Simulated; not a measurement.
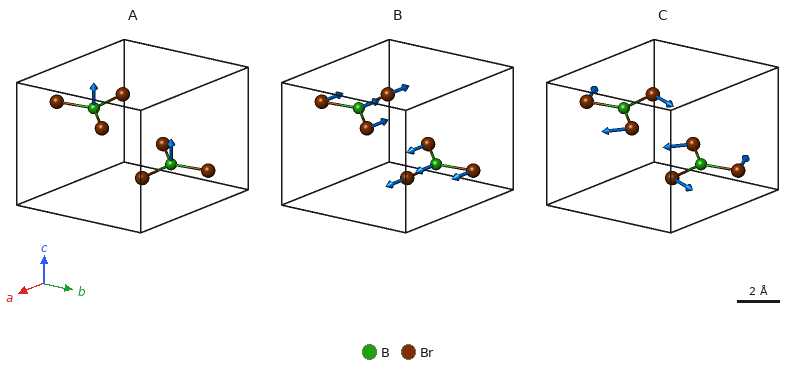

Modes of crystalline BBr₃, space group P6₃/m (No. 176), at the zone centre (one member of each degenerate set). The blue arrows are the displacements of the atoms (eigenvector over the root of the mass), of arbitrary overall length and sign. The picture is a ball-and-stick view of the cell of the calculation, seen from a free direction.

Level of theory: DFT PBEsol, scalar-relativistic, plane waves, PAW.

Frequencies are those without the non-analytic (LO–TO) term.

Give the symmetry species and the selection rules of each.

Answer. A is A_u, infrared-active by symmetry (368 cm⁻¹). B is E₂g, Raman-active by symmetry (20 cm⁻¹). C is B_u, silent by symmetry (neither infrared- nor Raman-active) (24 cm⁻¹). The crystal has a centre of inversion, so no mode is both.

The PBEsol phonon run behind this took 1.8 min of wall time on 2 threads of AMD EPYC 7R43 (Zen 3), with a peak memory of 0.94 GiB. The host was shared, so the time is rough. The program was a development build.
